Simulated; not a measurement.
System: Bi, space group C2/m (No. 12).

Structure:
```cif
data_structure
_symmetry_space_group_name_H-M 'P 1'
_symmetry_Int_Tables_number 1
_cell_length_a 4.5240
_cell_length_b 4.5240
_cell_length_c 3.3001
_cell_angle_alpha 104.904
_cell_angle_beta 104.904
_cell_angle_gamma 84.968
_cell_volume 63.06
loop_
_atom_site_label
_atom_site_type_symbol
_atom_site_fract_x
_atom_site_fract_y
_atom_site_fract_z
_atom_site_occupancy
Bi1 Bi 0.25180 0.25180 0.14900 1
Bi2 Bi 0.74820 0.74820 0.85100 1
```

Calculation: periodic Kohn-Sham DFT of a crystal at fixed atoms, scaled to the stated factor times the given cell; pressure positive in compression. Level: PBE, no spin-orbit coupling.

method frozen-core PAW; relativity scalar; k mesh 8×8×11; occupations Fermi–Dirac; smearing width 0.05 eV; wave cutoff 420 eV; PAW set soft_2.

V(given) is 31.53 Å³/atom.

What does the calculation give for the pressure against V/V(given)? The V/V(given) takes the values 0.941, 0.970, 1.000, 1.030, 1.060.

The pressure falls from 8.761 GPa at V/V(given) 0.941 to 0.642 GPa at 1.060.

| V/V(given) | pressure (GPa) |
| --- | --- |
| 0.941 | 8.761 |
| 0.970 | 6.251 |
| 1.000 | 4.074 |
| 1.030 | 2.221 |
| 1.060 | 0.642 |

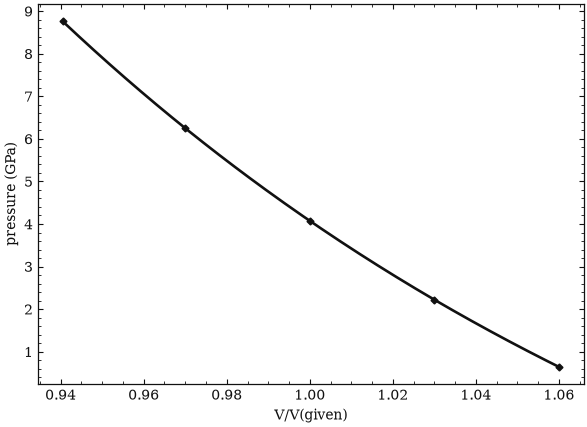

Note: field gradient without spin-orbit coupling on heavy atoms; no gap: field gradients move with the k mesh; no spin-orbit coupling on heavy atoms; the volumes run don't bracket the minimum of the energy, so any equilibrium value is extrapolated; the atomic fractions, and in a volume scan the shape, are frozen while scaling, which makes layered, chain and framework solids too stiff.

Cost: 5 timed runs behind this (inputs of 2 atoms) took 9 to 33 s of wall time each (median 12 s), on one thread of Intel Xeon Platinum 8488C (Sapphire Rapids), where recorded. Launch command of the longest: `dft run input.yaml --threads 1 --pin off --max-ram 2048MiB --backend cpu --events-out ev --progress --plain --runs-dir out`. Some hosts were shared, and the program was a development build.
